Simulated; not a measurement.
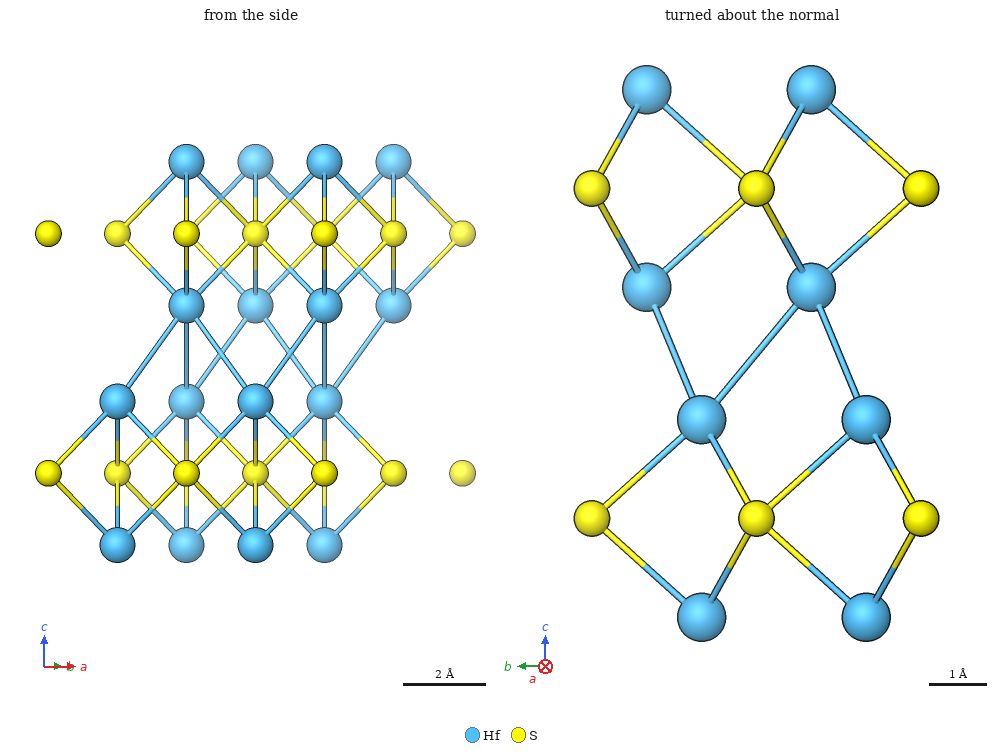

A ball-and-stick picture of a periodic slab, seen from the side and turned about the normal. The surface normal points up in side views; the vacuum is left out. 2×2 cells are drawn in the plane, with atoms at the edges repeated.

The cell holds 4 Hf, 2 S.

Question: How is each face terminated?

Answer: The top face ends in Hf, the bottom face in Hf. The two faces are alike.

Question: What is the slab's thickness, atom centre to atom centre?

Answer: About 9 Å from the lowest to the highest atom.

Question: Name the atomic layers in order from the top face down.

Answer: Six planes: Hf / S / Hf / Hf / S / Hf.

The initial geometry was a structure listed in the Materials Project. The crystal was then opened or pressed together across a cut. It was run through an electronic-structure code as a DFT input.

The r2SCAN single point behind this (6 atoms in its input) took 64 s of wall time on 2 threads of virtual AMD Turin (Zen 5), with a peak memory of 1.6 GiB. The host was shared, and the program was a development build.
